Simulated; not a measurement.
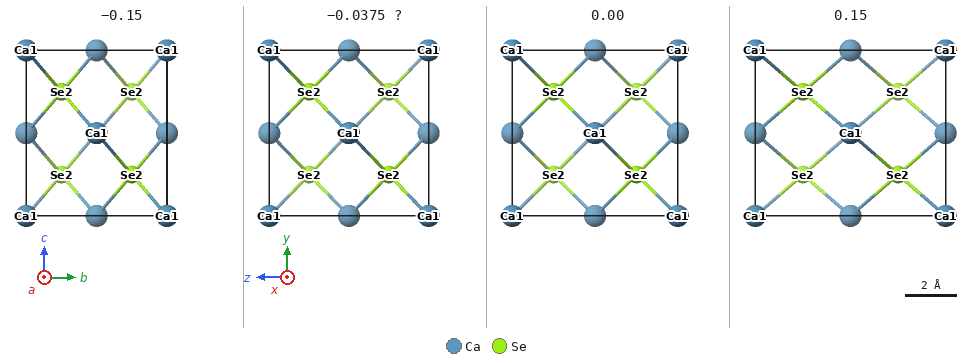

A scan of a crystal of CaSe (F-43m): the cell is strained along z alone, with the atoms kept at their fractional coordinates. x, y and z are the Cartesian axes of the input. Style: ball-and-stick. Shown: the conventional cell (4 times the calculation's cell), along the a axis. Lengths and directions refer to the drawn axes.

All numbers below come from an electronic-structure code, DFT PBEsol, scalar-relativistic, plane waves, PAW. Settings: plane-wave cutoff 420 eV; k-point mesh 6 × 6 × 6; occupations gaussian; smearing width 0.05 eV; no spin polarisation. Energies (free energies at the smearing named) are counted from the cell as listed in its source, which wasn't relaxed.

```tsv
strain	E − E(ref) (meV/atom)
−0.1500	33.9
−0.1125	10.5
−0.0750	−3.2
−0.0375	?
0.0000	0.0
0.0375	17.3
0.0750	44.9
0.1125	82.8
0.1312	105.5
0.1500	130.7
```

> Estimate the missing energy from the other rows, and compare with the calculation.

A straight line between the two neighbours gives −1.6 meV/atom. A cubic through the four nearest rows (−0.1125, −0.0750, 0.0000, 0.0375) gives, with Lagrange weights, (−0.1667)(10.5) + (0.6667)(−3.2) + (0.6667)(0.0) + (−0.1667)(17.3) = −6.8 meV/atom. The calculation gives −6.8 meV/atom, so the cubic is right to the digits shown and the straight line 5.2 meV/atom too high, as the curve bends upwards here.

The whole profile:

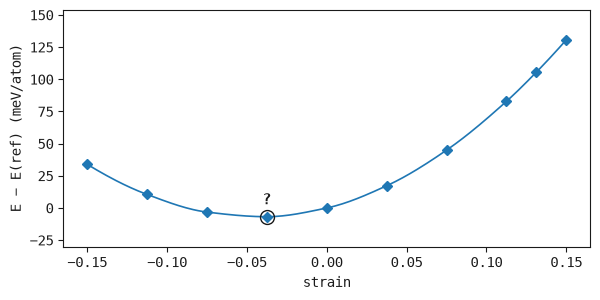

Time and hardware: 10 of the runs behind this (PBEsol single point; inputs of 2 atoms) needed 2.1 to 5 s of wall time each (median 3.5 s), on one thread (processor not recorded). The program was a development build.
